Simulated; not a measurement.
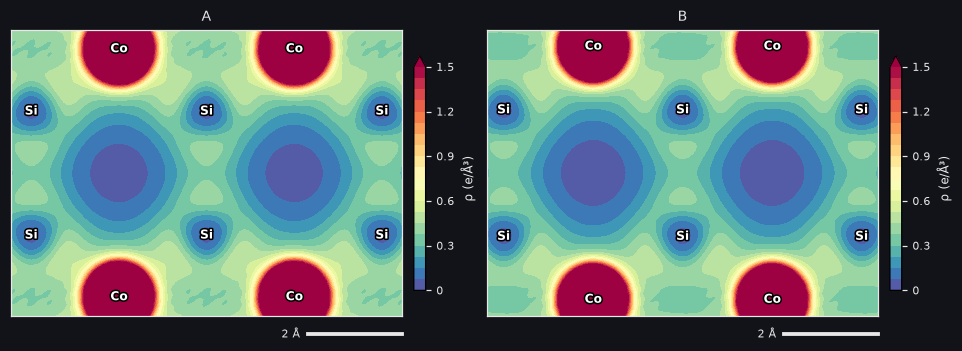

CoSi2. The valence charge density (pseudo) of two cells that differ in size, on the (11̄0) plane of each (indices in the axes of the calculation cell), at one length scale and on one colour scale; one has 12.0 and the other 12.8 Å³ an atom.

These are results of Kohn-Sham DFT of a periodic cell, PBEsol, built-in PAW, not measurements.

The larger cell:

```xyz
3
Lattice="0.0000 2.6780 2.6780 2.6780 0.0000 2.6780 2.6780 2.6780 0.0000" Properties=species:S:1:pos:R:3 pbc="T T T"
Co    0.0000    0.0000    0.0000
Si    4.0170    4.0170    4.0170
Si    1.3390    1.3390    1.3390
```

The smaller cell: a = 3.710 Å, b = 3.710 Å, c = 3.710 Å, α = 60.00°, β = 60.00°, γ = 60.00°.

Question: Which is the denser cell? Describe the effect of the change.

Answer: Panel A is the smaller cell, by 6 % in volume. From the larger cell to the smaller, the shortest Co–Si contact goes from 2.32 to 2.27 Å, and the density at its midpoint from 0.49 to 0.53 e/Å³; the pressure goes from −4.4 to 8 GPa.

Cost: of two timed runs behind this (PBEsol single point; inputs of 3 atoms), the shorter needed 5.8 s of wall time and the longer 10 s, on one thread of Intel Xeon at 2.3 GHz. The hosts were shared, and the program was a development build.
